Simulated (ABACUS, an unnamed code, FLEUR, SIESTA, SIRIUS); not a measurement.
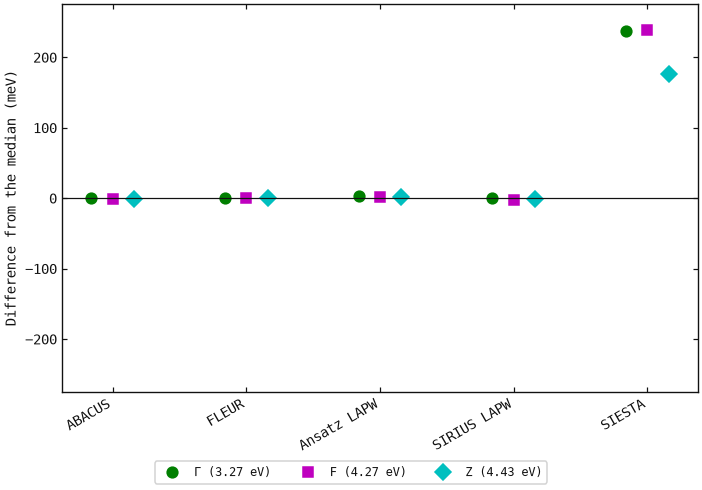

Lowest conduction level at each named k point, counted from the valence-band top at F, for CdCl₂, space group R-3m, 3 atoms in the primitive cell; a = 3.850 Å, c = 17.460 Å (hexagonal axes). Five programs ran PBEsol (no spin polarisation, no spin-orbit coupling) on the same cell and 8×8×8 k mesh. The plot shows each result less the median of the plane-wave and all-electron runs, which the legend gives. In reduced coordinates of the cell that was run, F is (0.5, 0.5, 0) and Z is (0.5, 0.5, 0.5).

### What spread should one expect between these programs?

The plane-wave and all-electron programs (FLEUR, ABACUS, SIRIUS LAPW and unnamed-code LAPW) agree within 4 meV at these points. SIESTA departs by up to +240 meV (at F).

| program | kind | valence electrons | Γ (eV) | F (eV) | Z (eV) |
| --- | --- | --- | --- | --- | --- |
| ABACUS | plane waves | 34 | 3.270 | 4.268 | 4.432 |
| FLEUR | all-electron | – | 3.270 | 4.269 | 4.433 |
| unnamed-code LAPW | all-electron | – | 3.273 | 4.270 | 4.435 |
| SIRIUS LAPW | all-electron | – | 3.270 | 4.266 | 4.432 |
| SIESTA | local basis | 34 | 3.507 | 4.508 | 4.609 |

Settings. PseudoDojo NC SR 0.4.1 PBEsol standard, 1401 eV cutoff, Fermi-Dirac smearing of 0.05 eV (ABACUS 3.10.1). all-electron, Fermi-Dirac smearing of 0.05 eV (FLEUR MaX-R8.1 (later development tree)). all-electron LAPW, Fermi-Dirac smearing of 0.05 eV (unnamed code). all-electron FP-LAPW, Fermi-Dirac smearing of 0.05 eV (SIRIUS 7.12.0). PseudoDojo 0.4 standard (PBEsol files), Fermi-Dirac smearing of 0.05 eV (SIESTA 5.4.2).

The cell's inner coordinates are idealised or old. LDA, GGA and most meta-GGA functionals understate gaps. SIESTA: the basis of atomic orbitals isn't converged, which shifts gaps and empty levels.

Wall time with 3 atoms in the input: PBEsol single point in the unnamed code, 13 s on 2 threads. Time covers all that its run computed. The hosts were shared with other jobs. The unnamed code was a development build.
